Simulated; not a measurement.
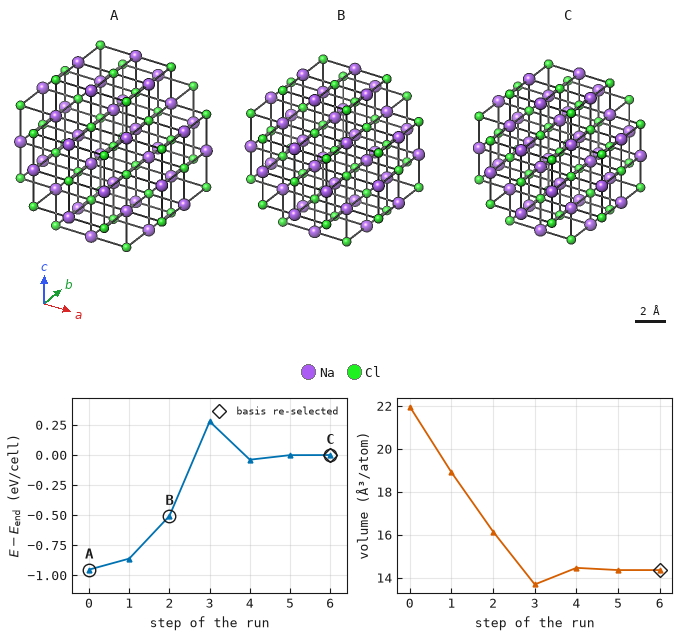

Frames of a relaxation of a crystal of NaCl (set up in Fm-3m), marked on the history of the run. The picture is a ball-and-stick view of the conventional cell (4 times the calculation's cell), seen from a free direction. Lengths and directions refer to the drawn axes.

Case: relaxed at 30 GPa.

These are results of an electronic-structure code, DFT PBEsol, scalar-relativistic, plane waves, PAW, not measurements.

The input:
```yaml
crystal:
  lattice:
    - [0.0, 2.8007708028, 2.8007708028]
    - [2.8007708028, 0.0, 2.8007708028]
    - [2.8007708028, 2.8007708028, 0.0]
  atoms:
    - { symbol: Na, position: [0.0, 0.0, 0.0] }
    - { symbol: Cl, position: [0.5, 0.5, 0.5] }
basis:
  ecutwfc: 420
kpoints:
  mp_grid: { grid: [8, 8, 8] }
hamiltonian:
  xc: pbesol
scf:
  occupations: { method: fixed }
output:
  forces: true
  stress: true
  eigenvalues: true
relax:
  adjacent_minimum: "off"
  f_tol: 0.001
  max_steps: 60
  cell: { stress_tol: 0.02, p_target: 30.0 }
```

Launched with:
```bash
dft run input.yaml --threads 1 --pin off --max-ram 1228MiB --backend cpu --events-out ev --progress --plain --runs-dir out
```

Describe the path.

Answer. No atom moves by more than 0.005 Å relative to the cell. The volume changes by −34.6 %, with a = b = c 5.602 → 4.861 Å (−13.2 %). Some distances before and after: Na1–Cl2 2.801 → 2.431 Å. The space group stays Fm-3m (No. 225). The energy rises by 0.952 eV per cell of the calculation in 5 accepted moves (6 points after the start). With the target pressure of 30 GPa, the enthalpy E + pV changes by −1.898 eV per cell of the calculation. All forces vanish by symmetry, so only the cell relaxes. The pressure goes from 0.01 to 30.00 GPa. At 1 point the geometry stayed and the basis and grid were re-selected for the new cell (energy shift of 0.7 meV per cell of the calculation at most each time). Energy changes below include the shifts from bases selected anew. From step 0 to 2: volume −26.5 %, energy +0.446 eV per cell of the calculation. From step 2 to 6: volume −11.1 %, energy +0.506 eV per cell of the calculation.

Run time: the PBEsol cell relaxation behind this (2 atoms in its input) took 13 s (wall time) on one thread of Arm Neoverse N1, with a peak memory of 0.32 GiB. The host was shared, and the program was a development build.
